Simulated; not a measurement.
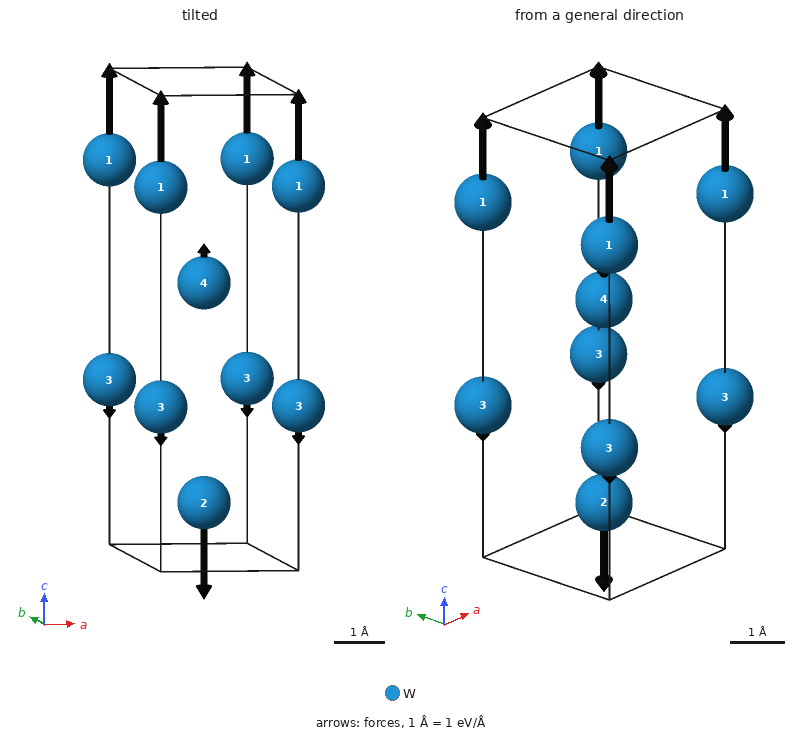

The image is a spheres-only drawing of a crystal, viewed slightly off an axis and from a general direction. The wireframe shows the simulation cell. The arrows are the computed forces on the atoms.

System: W. Run with an electronic-structure code, DFT PBE, scalar-relativistic, plane waves, PAW and these settings: 420 eV cutoff, Brillouin-zone sampling on an 18×18×5 mesh, Gaussian smearing of 0.15 eV, no spin polarisation.

Question: Is the structure at a minimum of the energy?

Answer: No. The atoms still feel forces of up to about 1.5 eV/Å, far above a usual threshold of 0.01 to 0.03 eV/Å.

Question: On which atom is the force largest?

Answer: W1 and W2, about 1.5 eV/Å.

The initial geometry was a measured structure from the Crystallography Open Database. The crystal was then opened or pressed together across a cut. The program was used for an electronic-structure calculation on it.

The PBE single point behind this (4 atoms in its input) took 6.2 s of wall time on 2 threads of Intel Xeon 6975P-C (Granite Rapids), with a peak memory of 0.74 GiB. The host was shared, and the program was a development build.
